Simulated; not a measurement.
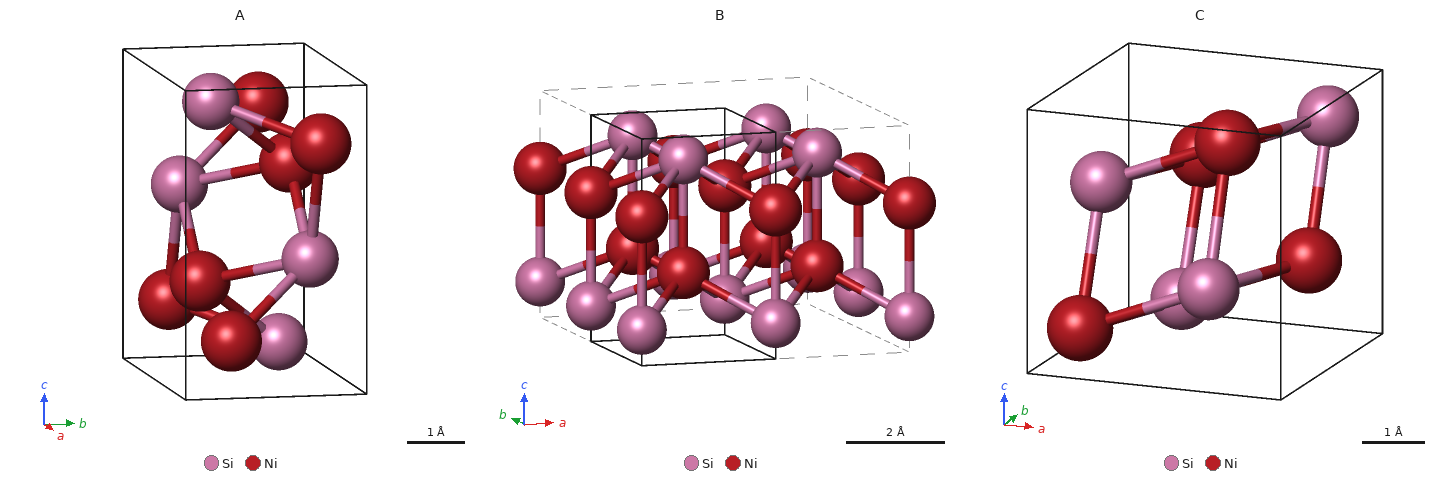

Three structures of SiNi, each relaxed (cell and atoms) at zero pressure; conventional cells in solid outline, small ones repeated, each panel with its own scale. Alike in all runs: unnamed code; functional PBEsol; potentials all-electron LAPW, scalar-relativistic; basis error allowed 0.002 eV/atom; occupations fermi-dirac, width 0.05 eV; collinear spin, ferromagnetic start; no spin-orbit coupling.

Give the type and space group of each panel.

A: 8 atoms a cell on a primitive orthorhombic lattice, Pnma; B: 4 atoms a cell on a primitive orthorhombic lattice, Pmmn; C: 8 atoms a cell on a primitive cubic lattice, P2₁3.

Which of these is lowest in energy, and how far above it do the others lie?

A, then B (+50 meV/atom) and C (+97 meV/atom), static energies at zero smearing.

Could pressure favour another of these structures?

B is denser (11.3 against 11.8 Å³/atom), so pressure favours it. Setting PΔV equal to ΔE at fixed volumes gives a first estimate of 15 GPa for the crossing; compression of both forms, other phases and heat would move it.

Collect the results in a table.

| panel | space group | E − E(lowest) (meV/atom) | volume (Å³/atom) |
| --- | --- | --- | --- |
| A | Pnma | 0 | 11.8 |
| B | Pmmn | 50 | 11.3 |
| C | P2₁3 | 97 | 11.1 |

The starts are database entries or structure types tried for this composition, and the most stable form need not be among them.

Caveat: the k mesh is thin for a metal, which can move the energy by tens of meV per atom.

Run times: 3 timed runs behind this (PBEsol cell relaxation; inputs of 4 to 8 atoms) needed 75 s to 2.8 min of wall time each, on 4 threads of AMD EPYC 7R13 (Zen 3) or Intel Xeon Platinum 8375C (Ice Lake). Launch command of the longest: `dft run input.yaml --threads 4 --pin off --max-ram 14336MiB --backend cpu --events-out ev --progress --plain --runs-dir out`. The hosts were shared, so the times are rough. The program was a development build.
